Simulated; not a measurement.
## Electronic structure of VB$_{18}$N$_{18}$Cl$_{3}$O (slab) in real space

```cif
data_structure
_symmetry_space_group_name_H-M 'P 1'
_symmetry_Int_Tables_number 1
_cell_length_a 7.5193
_cell_length_b 7.5193
_cell_length_c 23.6017
_cell_angle_alpha 90.000
_cell_angle_beta 90.000
_cell_angle_gamma 120.000
_cell_volume 1155.66
loop_
_atom_site_label
_atom_site_type_symbol
_atom_site_fract_x
_atom_site_fract_y
_atom_site_fract_z
_atom_site_occupancy
B1 B 0.22222 0.11111 0.33896 1
B2 B 0.22222 0.44444 0.33896 1
B3 B 0.22222 0.77778 0.33896 1
B4 B 0.55556 0.11111 0.33896 1
B5 B 0.55556 0.44444 0.33896 1
B6 B 0.55556 0.77778 0.33896 1
B7 B 0.88889 0.11111 0.33896 1
B8 B 0.88889 0.44444 0.33896 1
B9 B 0.88889 0.77778 0.33896 1
N1 N 0.11111 0.22222 0.33896 1
N2 N 0.11111 0.55556 0.33896 1
N3 N 0.11111 0.88889 0.33896 1
N4 N 0.44444 0.22222 0.33896 1
N5 N 0.44444 0.55556 0.33896 1
N6 N 0.44444 0.88889 0.33896 1
N7 N 0.77778 0.22222 0.33896 1
N8 N 0.77778 0.55556 0.33896 1
N9 N 0.77778 0.88889 0.33896 1
B10 B 0.11116 0.22225 0.48125 1
B11 B 0.11110 0.55552 0.48135 1
B12 B 0.11109 0.88890 0.48135 1
B13 B 0.44455 0.22243 0.48035 1
B14 B 0.44454 0.55545 0.48035 1
B15 B 0.44448 0.88891 0.48135 1
B16 B 0.77775 0.22224 0.48125 1
B17 B 0.77757 0.55546 0.48035 1
B18 B 0.77776 0.88884 0.48125 1
N10 N 0.22226 0.11114 0.48120 1
N11 N 0.22226 0.44445 0.48120 1
N12 N 0.22222 0.77778 0.48151 1
N13 N 0.55555 0.11114 0.48120 1
N14 N 0.55556 0.44444 0.47890 1
N15 N 0.55555 0.77774 0.48120 1
N16 N 0.88889 0.11111 0.48160 1
N17 N 0.88886 0.44445 0.48120 1
N18 N 0.88886 0.77774 0.48120 1
V1 V 0.55555 0.44444 0.67089 1
O1 O 0.55556 0.44444 0.60442 1
Cl1 Cl 0.26994 0.41512 0.69871 1
Cl2 Cl 0.81185 0.73006 0.69871 1
Cl3 Cl 0.58487 0.18815 0.69871 1
```

Computed without spin polarisation.

The calculation used DFT PBE+D3(BJ), scalar-relativistic, plane waves, PAW.

The density is the valence pseudo-density of a PAW calculation; it isn't the true density close to the nuclei.

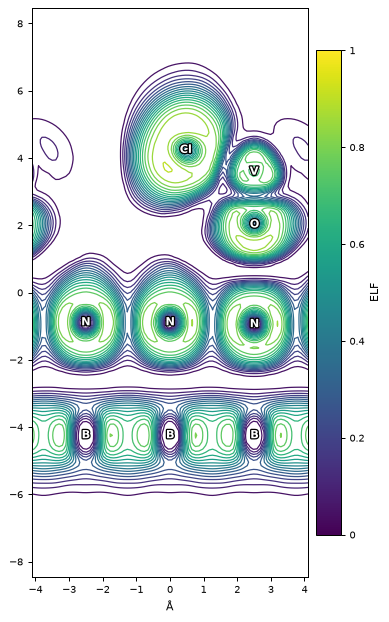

Figure 1. Electron localisation function on the (100) plane of the calculation cell, a cut from vacuum to vacuum.

Question: Interpret the plot.

Answer: The plane passes through B, N, V, O and Cl nuclei.
Atoms just off the plane (N, 0.7 Å away and B, 0.7 Å away) can leave unmarked features too.
V–O (1.57 Å): the ELF peaks at about 0.70 in the valence shell of O, 0.5 Å from its nucleus, and is about 0.35 at the midpoint.
V–Cl (2.15 Å): the ELF peaks at about 0.85 in the valence shell of Cl, 0.8 Å from its nucleus, and is about 0.50 at the midpoint.
The features right at V lie inside the PAW spheres, where the map follows smoothed inner orbitals and isn't to be read closely.

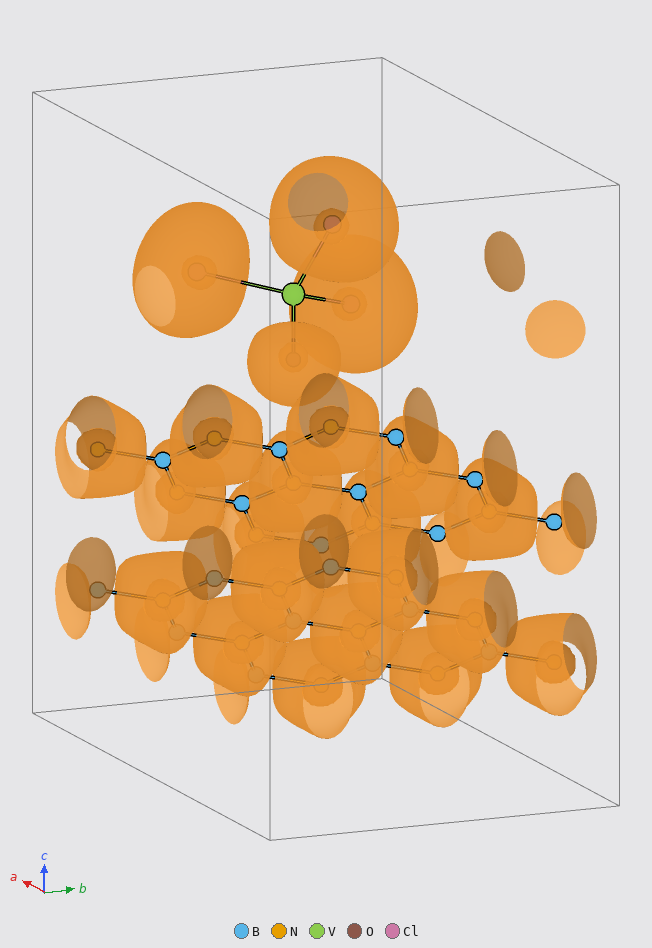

Figure 2. Isosurface of the electron localisation function at 0.65 (orange), seen at an oblique angle. Only the valence region is drawn (cores and ρ < 0.01 e/Å³ removed). Sticks mark near contacts.

Question: Describe the localisation domains.

Answer: The ELF exceeds this value in 18 regions on N in which the atom's valence shell and bonds are merged, three regions wrapped around Cl (the valence shell of each) and one region wrapped around O (its valence shell), counted in one cell of 41 atoms. Counts are for one cell; the picture repeats the cell along the surface. Profiles from the grid: B–N (1.45 Å): the ELF peaks at about 0.95 between the atoms, as expected for a polar covalent bond.

Question: Metal or insulator at this level of theory?

Answer: It is gapped, with a Kohn–Sham gap of 0.36 eV on the k-point mesh, an upper bound to the gap of this method.

Timing: the PBE+D3(BJ) relaxation behind this (41 atoms in its input) took 60 s (wall time) on 4 threads of AMD EPYC 9R45 (Zen 5), with a peak memory of 3.3 GiB. Launch command: `dft run input.yaml --threads 4 --pin off --max-ram 10240MiB --backend cpu --events-out ev --progress --plain --runs-dir out`. The host was shared, and the program was a development build.
